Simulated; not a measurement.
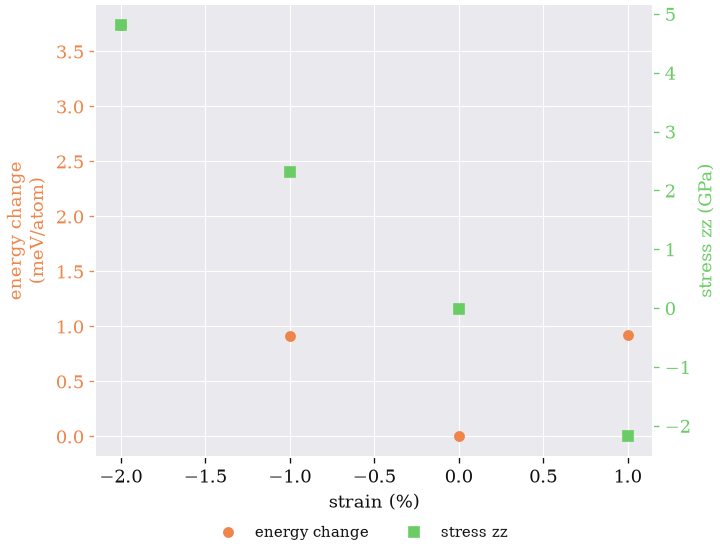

The plot gives the computed energy change and stress zz against strain for Ti₂C, space group R-3m (No. 166).

Cell as given: a = 3.053 Å, b = 3.053 Å, c = 14.318 Å, α = 90.00°, β = 90.00°, γ = 120.00°; 9 atoms.

Computed with an electronic-structure code: energy, stress and cell of a relaxed crystal along a series of strains, atoms and what the cell freedom names relaxed within the symmetry; stress is positive in compression; plane waves with PAW datasets, Γ-centred k mesh; energies extrapolated to zero smearing. Level: PBEsol, no spin polarisation.

- wave cutoff: 420 eV
- k mesh: 15×15×4
- occupations: Gaussian
- smearing width: 0.1 eV
- strain kind: stretch along c with a and b held
- cell freedom: cell held, only c stretched

Give the values behind the plot as a table.

```csv
strain (%),energy change (meV/atom),stress zz (GPa)
-2,3.74,4.81
-1,0.91,2.32
0,0.00,-0.01
1,0.92,-2.18
```

Run times: 4 timed runs behind this (inputs of 9 atoms) took 14 to 86 s of wall time each, on one thread of Intel Xeon 6975P-C (Granite Rapids), where recorded. Some hosts were shared with other jobs. The program was a development build.
